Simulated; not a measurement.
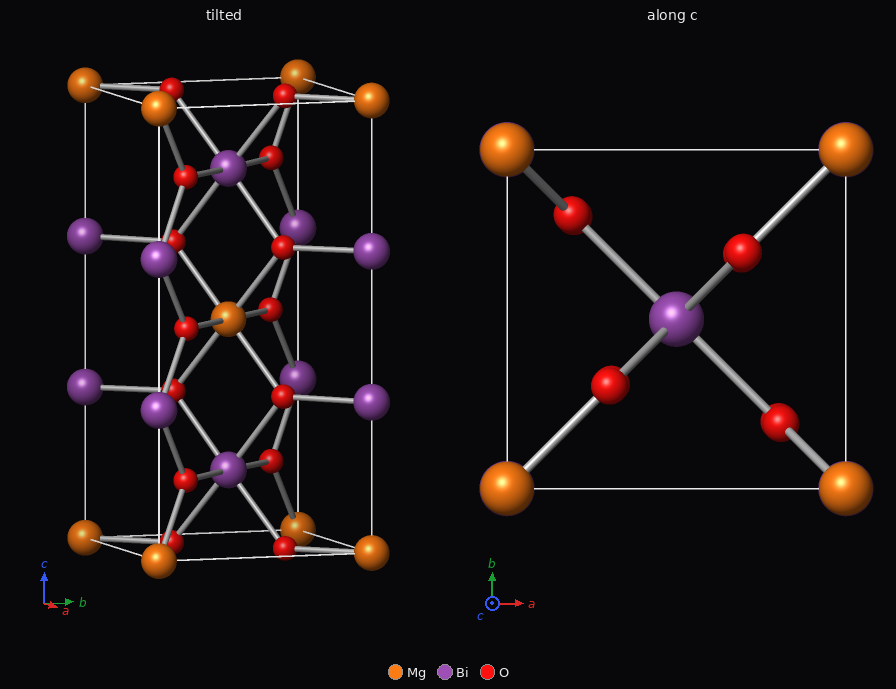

The structure above is drawn in ball-and-stick style and viewed slightly off an axis and along the c axis. Thin lines show the conventional unit cell, with boundary atoms drawn in all their periodic places.

Cell parameters: a = 4.85 Å, b = 4.85 Å, c = 9.81 Å, α = 90.00°, β = 90.00°, γ = 90.00°.

Count the atoms and give the formula.

MgBi₂O₆. The cell holds 2 Mg, 4 Bi, 12 O, counting shared atoms by their share.

What space-group symmetry does the structure have?

P4_2/mnm (No. 136), with Mg on 2a, Bi on 4e, O on 8j and O on 4f.

What is Bi bonded to?

Six O in a distorted octahedral arrangement at about 2.1 Å.

The initial geometry was a structure listed in the Materials Project. Earlier steps of the study may have refined or changed the cell and positions. A calculation with the program used it as input.

At this level of theory the cell isn't at rest (compressed, at 4 GPa), so its distances can differ from those at equilibrium, the more so the softer the solid.

The run behind this (18 atoms in its input) took 4.9 min of wall time on one thread of AMD EPYC 9R14 (Zen 4). Launch command: `dft run input.yaml --threads 1 --pin off --max-ram 2560MiB --backend cpu --events-out ev --progress --plain --runs-dir out`. The host was shared, and the program was a development build.
